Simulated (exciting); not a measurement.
**SrCd: 7 runs along one coordinate**

System: SrCd (Pm-3m, 2 atoms in the cell).
Method: Kohn-Sham DFT of a periodic cell, PBEsol, all-electron LAPW+lo, shipped species files, no spin polarisation (exciting sodium).

The 7 runs differ only in the geometry, by an even scaling of the cell at fixed fractional positions. The structure derives from an entry of the Crystallography Open Database.

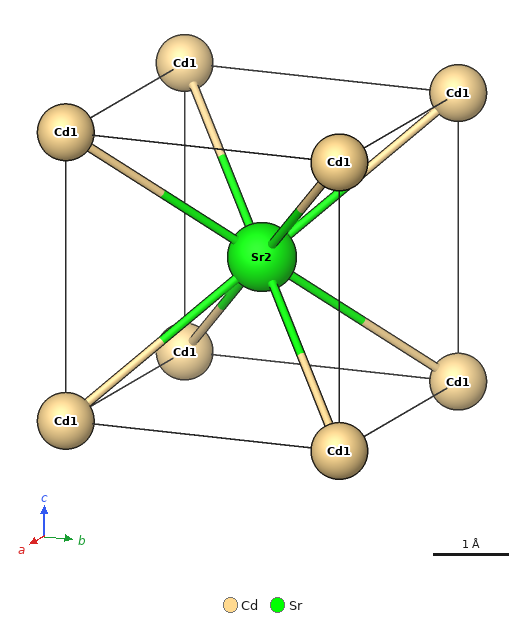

Figure 1. The structure of run 4 (ball-and-stick view of the cell of the calculation, seen slightly off an axis; atoms are numbered from 1 in the order of the input). An atom can appear more than once, as a periodic image.

### Input of run 4
```
<input>
  <title>SrCd</title>
  <structure speciespath="./" tshift="false">
    <crystal scale="1">
      <basevect>7.564573676877 0.000000000000 0.000000000000</basevect>
      <basevect>0.000000000000 7.564573676877 0.000000000000</basevect>
      <basevect>0.000000000000 0.000000000000 7.564573676877</basevect>
    </crystal>
    <species speciesfile="Cd.xml" rmt="2.3">
      <atom coord="0.000000000000 0.000000000000 0.000000000000"/>
    </species>
    <species speciesfile="Sr.xml" rmt="2.3">
      <atom coord="0.500000000000 0.500000000000 0.500000000000"/>
    </species>
  </structure>
  <groundstate do="fromscratch" ngridk="7 7 7" rgkmax="9" gmaxvr="14" lmaxapw="10" lmaxmat="10" lmaxvr="8" xctype="GGA_PBE_SOL" stype="Fermi Dirac" swidth="0.00183747" nempty="10" ValenceRelativity="iora*" epsengy="1e-05" epspot="1e-05" maxscl="60" tforce="true" outputlevel="normal"/>
</input>
```

Command:
```bash
OMP_NUM_THREADS=1 exciting_smp
```

Lattice vectors (Å) and fractional positions of run 4:
```
   4.003000    0.000000    0.000000
   0.000000    4.003000    0.000000
   0.000000    0.000000    4.003000
Cd  0.000000  0.000000  0.000000
Sr  0.500000  0.500000  0.500000
```

Run 6 has the same physical settings and fractional positions; its lattice vectors (Å) are:
```
   4.055677    0.000000    0.000000
   0.000000    4.055677    0.000000
   0.000000    0.000000    4.055677
```

### Results, with one run withheld

| run | volume per atom (Å³) | free energy per atom, from the lowest run given (meV) |
| --- | --- | --- |
| 1 | 30.148 | 7.36 |
| 2 | 30.789 | 2.01 |
| 3 | 31.431 | 0.00 |
| 4 | 32.072 | 0.00 |
| 5 | 32.713 | 2.17 |
| 6 | 33.355 | ? |
| 7 | 33.996 | 12.60 |

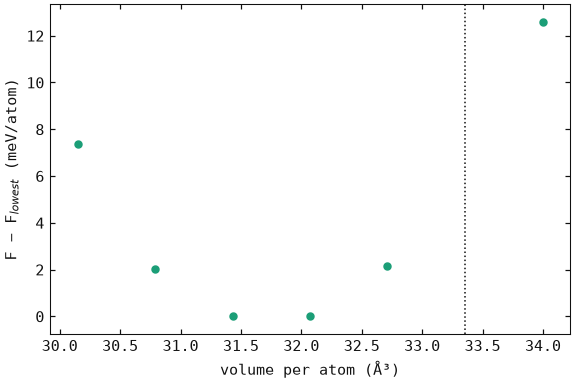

Figure 2. Free energy per atom of the runs given; the dotted line marks run 6.

What should run 6 give?

A cubic polynomial in V^(−2/3) (the Birch–Murnaghan form), fitted to the 6 runs given, misses them by at most 0.19 meV per atom. With x = V^(−2/3) − 0.09959 Å⁻², it reads F = −0.36724 − 271.97 x + 6.4509e+05 x² + 1.8511e+06 x³ (meV per atom). At run 6 it gives 6.55 meV per atom, and the run itself gives 6.84. The fit has its minimum at 31.718 Å³ per atom, where V d²F/dV² gives 28.9 GPa: the bulk modulus at this level, since symmetry fixes the shape and the positions.

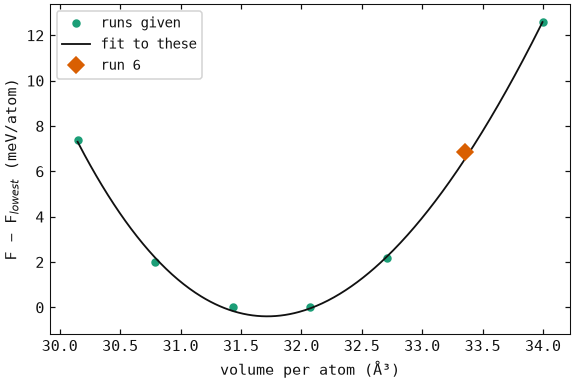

Figure 3. The fit and the withheld run.

### Some lines of the output (run 6)
```
[...]
 Fermi energy                               :         0.19047111
 DOS at Fermi energy (states/Ha/cell)       :        40.31845739
 Absolute change in total energy   (target) :  0.548420E-03  ( 0.100000E-04)
 Total energy                               :     -8771.39741137
 DOS at Fermi energy (states/Ha/cell)       :        40.31847036
 Absolute change in total energy   (target) :  0.921103E-04  ( 0.100000E-04)
 Total energy                               :     -8771.39741453
 DOS at Fermi energy (states/Ha/cell)       :        40.31846728
 Absolute change in total energy   (target) :  0.315762E-05  ( 0.100000E-04)
 Total energy                               :     -8771.39741639
 DOS at Fermi energy (states/Ha/cell)       :        40.31846765
 Absolute change in total energy   (target) :  0.186376E-05  ( 0.100000E-04)
 Total energy                               :     -8771.39741649
 DOS at Fermi energy (states/Ha/cell)       :        40.31846740
```

Wall-clock times with 2 atoms in the input: PBEsol equation of state (6 runs), 89 s to 1.9 min each; PBEsol single point, 1.7 min. They ran on one thread of Arm Neoverse V1. Each time covers all that its run computed. The hosts were shared with other jobs, which can slow a run.
